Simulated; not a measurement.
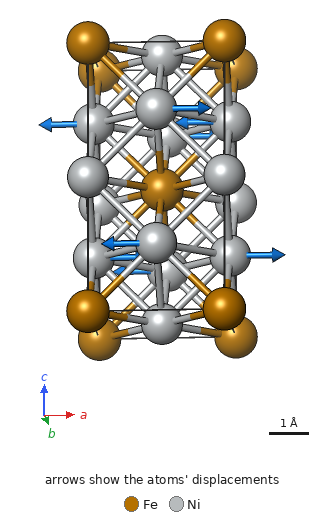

One vibrational mode of solid FeNi3 at the zone centre. Displacements are drawn as blue arrows; their common scale and sign are arbitrary. Style: ball-and-stick. Shown: the conventional cell (2 times the calculation's cell), from a free direction. Lengths and directions refer to the drawn axes.

The calculation used an electronic-structure code, DFT PBE, scalar-relativistic, plane waves, PAW. Set-up: plane-wave cutoff 420 eV; k-point mesh 18 × 18 × 18; occupations gaussian; smearing width 0.2 eV; collinear spin.

The frequencies depend somewhat on the k-mesh and the smearing.

> Give the symmetry, activity and frequency of this mode.

This is the E_g mode (doubly degenerate; one member of the set is drawn) at 243 cm⁻¹, optical level 5 of 6, counted from below, Raman-active by symmetry. The Fe and Ni (2b) atoms stay at rest; atoms of one kind move against one another, with no net shift of their sublattice.

Time and hardware: the PBE phonon run behind this needed 14 min of wall time on 4 threads of Intel Xeon 6975P-C (Granite Rapids), with a peak memory of 5.4 GiB. The host was shared with other jobs. The program was a development build.
